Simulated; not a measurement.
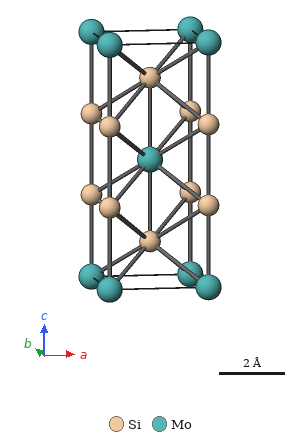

Lattice vibrations of solid Si$_{2}$Mo relaxed at 8 GPa, space group I4/mmm (No. 139), at the zone centre. The picture is a ball-and-stick view of the conventional cell (2 times the calculation's cell), seen slightly off an axis. Lengths and directions refer to the drawn axes.

Computed with an electronic-structure code, DFT LDA, scalar-relativistic, plane waves, PAW.

Input
```yaml
crystal:
  lattice:
    - [-1.5683060452, 1.5683060452, 3.8537693459]
    - [1.5683060452, -1.5683060452, 3.8537693459]
    - [1.5683060452, 1.5683060452, -3.8537693459]
  atoms:
    - { symbol: Si, position: [0.334654276, 0.334654276, 0.0] }
    - { symbol: Si, position: [0.665345724, 0.665345724, 0.0] }
    - { symbol: Mo, position: [0.0, 0.0, 0.0] }
basis:
  ecutwfc: 420
kpoints:
  mp_grid: { grid: [18, 18, 18] }
hamiltonian:
  xc: lda
scf:
  occupations: { method: fermi_dirac, width: 0.15 }
output:
  eigenvalues: true
phonons:
  method: dfpt
  eigenvectors: true
```

Command:
```bash
dft run input.yaml --threads 1 --pin off --max-ram 3072MiB --backend cpu --events-out ev --progress --plain --runs-dir out
```

The frequencies depend somewhat on the k-mesh and the smearing.

**List the optical modes.**

The calculation's cell holds 3 atoms, so there are 6 optical modes, in 4 levels. The optical modes span E_u + A₂u + E_g + A₁g. No level is unstable.

```json
{"level": "1", "symmetry": "E_u", "frequency (cm⁻¹)": "299", "activity": "infrared-active"}
{"level": "2", "symmetry": "A₂u", "frequency (cm⁻¹)": "342", "activity": "infrared-active"}
{"level": "3", "symmetry": "E_g", "frequency (cm⁻¹)": "354", "activity": "Raman-active"}
{"level": "4", "symmetry": "A₁g", "frequency (cm⁻¹)": "457", "activity": "Raman-active"}
```

In this calculation the crystal has no gap, so free carriers would screen its infrared response.

The displacement patterns (one member of each degenerate set):

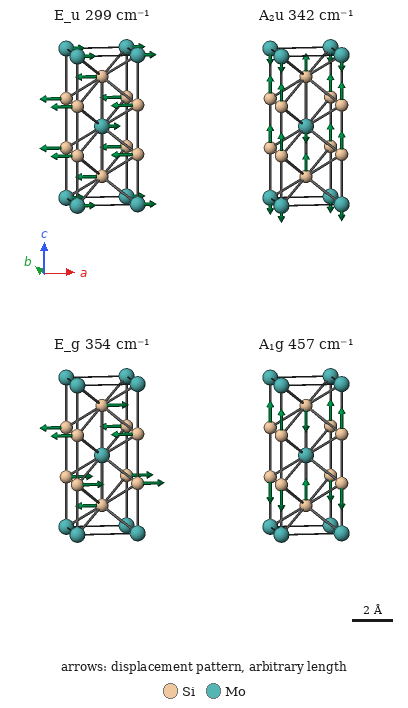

Run time: the LDA phonon run behind this took 4.6 min on one thread of Intel Xeon Platinum 8175M (Skylake/Cascade Lake), with a peak memory of 1.7 GiB. The host was shared with other jobs. The program was a development build.
